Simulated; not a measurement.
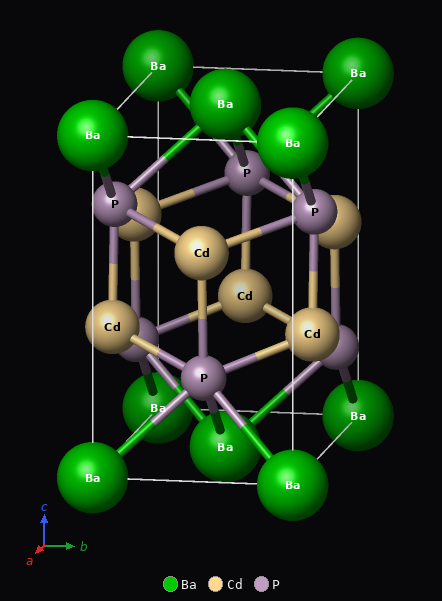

Ball-and-stick drawing of the structure, looking slightly off an axis. The frame is the conventional unit cell; atoms at its boundary are shown with their periodic copies.

The cell measures a = 7.685 Å, b = 4.437 Å, c = 7.615 Å, α = 90.00°, β = 90.00°, γ = 90.00°.

Question: What is the formula unit?

Answer: BaCd$_{2}$P$_{2}$. The cell holds 2 Ba, 4 Cd, 4 P, counting shared atoms by their share.

Question: Give the crystal system and centring.

Answer: Base-centred monoclinic.

Question: Name the space group.

Answer: Cm (No. 8), with Ba on 2a, Cd on 2a, Cd on 2a, P on 2a and P on 2a.

Question: Describe the bonded network.

Answer: With all bonds counted the structure is a three-dimensional framework. Leaving out the bonds to Ba, what remains is CdP layers parallel to (001).

Source of the structure: a structure listed in the Materials Project. The cell was then strained or its atoms displaced on purpose. It was run through an electronic-structure code as a DFT input.

At this level of theory the cell isn't at rest (force components up to 1.2 eV/Å), so its distances can differ from those at equilibrium, the more so the softer the solid.

Time and hardware: the LDA single point behind this (5 atoms in its input) took 34 s of wall time on one thread (processor not recorded). Launch command: `dft run input.yaml --threads 1 --pin off --max-ram 1228MiB --backend cpu --events-out ev --progress --plain --runs-dir out`. The program was a development build.
